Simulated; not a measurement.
System: antifluorite-type Li₂S, space group Fm-3m, 3 atoms in the primitive cell, relaxed with r2SCAN; cubic a = 5.691 Å. Starting point: PBE, built-in PAW set, no spin polarisation, no spin-orbit coupling, 6×6×6 k mesh, 420 eV cutoff, fixed occupations. Many-body step: G0W0 with empty bands 341, screening cutoff 220 eV and frequency treatment contour deformation.

In PBE the smallest gap over these k points is 3.39 eV, with direct gaps of 4.29 eV at Γ, 4.81 eV at X and 6.62 eV at L.

What does G0W0 give?

Answer. Over the k points that were corrected, the smallest gap goes from 3.39 eV in PBE (Γ to X) to 5.08 eV in G0W0 (Γ to X), a change of +1.69 eV (+50 %). Counted from the valence top, the lowest empty level moves by +1.72 eV at Γ, +1.69 eV at X and +1.95 eV at L; over the 10 points that were corrected the shifts run from +1.69 to +1.95 eV: a spread of 0.26 eV on a mean of 1.81 eV, so one scissor shift describes this level only roughly. The top filled level also moves against the valence top, by −0.09 eV at X. Down to 1.6 eV under the top, the filled levels drop by about 0.07 eV more for each eV of depth, so the valence band is stretched by about 7 %.

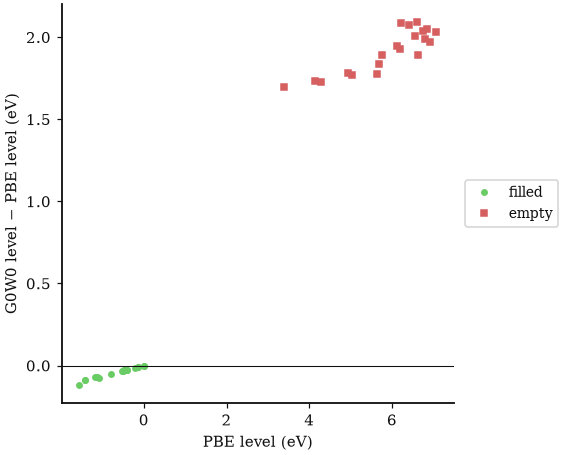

Change of each level from PBE to G0W0 against its PBE energy, both sets counted from their own valence top.

```
k point  PBE direct gap (eV)  G0W0 direct gap (eV)
      Γ                 4.29                  6.01
      X                 4.81                  6.60
      L                 6.62                  8.60
```

The cell comes from a database of computed structures, and whether it is the stable form of this composition wasn't checked. Bands, cutoffs and mesh are finite, so these values aren't at the basis limit.

Time and hardware: the run behind this (3 atoms in its input) took 47 s of wall time on one NVIDIA H100 GPU, with 2 threads of AMD EPYC 7R13 (Zen 3). The host was shared, so the time is rough. The program was a development build.
